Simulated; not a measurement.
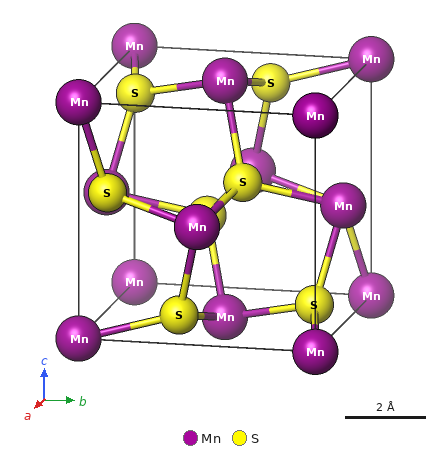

Crystal structure, ball-and-stick style, seen slightly off an axis. The conventional unit cell is outlined; an atom on or near a face, edge or corner is repeated at each equivalent position.

Lattice: a = 6.11 Å, b = 6.11 Å, c = 6.11 Å, α = 90.00°, β = 90.00°, γ = 90.00°.

The composition is MnS₂.

Q: Which space group does it belong to?

A: Pa-3 (No. 205), with Mn on 4a and S on 8c.

Q: Name the structure type.

A: Pyrite.

Q: What do the bonds build: molecules, chains, layers or a framework?

A: The bonds build a three-dimensional framework.

The initial geometry was a structure as deposited in the Crystallography Open Database. Earlier steps of the study, as a rule a relaxation of our own, may have changed the cell and positions, so they can lie some per cent off the listed ones. A calculation with the program used it as input.

The run behind this (12 atoms in its input) took 14 s of wall time on 2 threads of Arm Neoverse V2, with a peak memory of 0.71 GiB. The host was shared, so the time is rough. The program was a development build.
